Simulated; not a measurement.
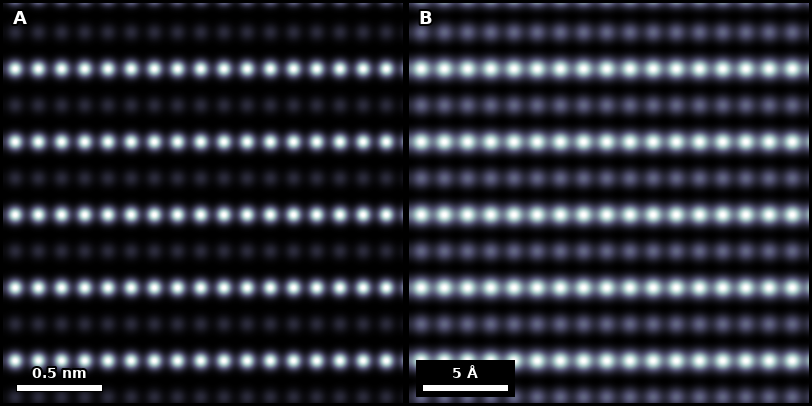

Two simulated images of the same area of CuPt (R-3m, No. 166) along [210], with a probe of 0.79 Å. One is incoherent Z contrast (Z^1.7 per atom), the other the projected potential of neutral atoms blurred by the probe (iDPC-like, thin sample). Brightness is counted from the darkest point of the image. Structure used: the input geometry of a calculation.

> Which panel is which, and how can one tell?

A is the Z-contrast image and B the potential image. The columns of 1 Cu per repeat reach about 19 % of the brightest peak (1 Pt) in A but about 43 % in B, mainly since the potential grows much more slowly with atomic number.

Timing: a run of the PBE single point behind this (2 atoms in its input) took 88 s on one thread of Arm Neoverse V2. The host was shared with other jobs. The program was a development build.
